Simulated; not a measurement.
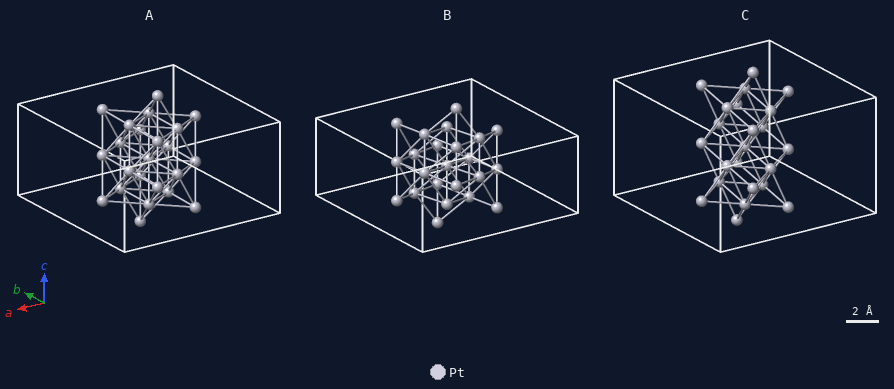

3 geometries from one relaxation of a wire of composition Pt, in shuffled order. A ball-and-stick model of the 2 repeat of the cell, with the vacuum cut short, seen from a free direction.

Case: wire along [0 0 1], 9 atoms a period.

Computed with DFT PBE, scalar-relativistic, plane waves, PAW. Settings: plane-wave cutoff 420 eV; k-point mesh 1 × 1 × 14; occupations gaussian; smearing width 0.05 eV; no spin polarisation; cell relaxed at fixed a, b, alpha, beta, gamma; force threshold 0.02 eV/Å; at most 45 steps.

Put them in the order of the run, from the start to the converged end.

Answer. C, A, B. They are steps 0, 6, 14, at +4.288 eV per cell of the calculation, +1.959 eV per cell of the calculation relative to the last. The energy falls by 4.288 eV per cell of the calculation in 12 accepted moves (14 points after the start). The largest force component goes from 1.2 to 0.01 eV/Å. The line search rejected the trial step at point 10 of the run, counted from 0. At 1 point the geometry stayed and the basis and grid were re-selected for the new cell (energy shift of 14.0 meV per cell of the calculation at most each time). The largest moves, 0.53 Å, are those of Pt atoms. Along the periodic axis the drawn cell goes c 7.940 → 5.293 Å (−33.3 %). Among the contacts that change: Pt–Pt 3.970 → 2.646 Å, Pt–Pt 2.807 → 3.554 Å, Pt–Pt 2.807 → 3.251 Å, Pt–Pt 2.807 → 2.661 Å. New near contacts form, among them: Pt–Pt (3.97 → 2.65 Å). Bond angles that change, for instance: Pt–Pt–Pt 90.0° → 55.5°, Pt–Pt–Pt 90.0° → 59.6°, Pt–Pt–Pt 90.0° → 119.5°. The run took 4.2 min on 4 threads of AMD EPYC 7R43 64-Core Processor (Zen 3), on a shared host, peak memory 1.7 GiB.

Limits of the set-up: the k-point mesh may be coarse for a cell with partly filled bands.
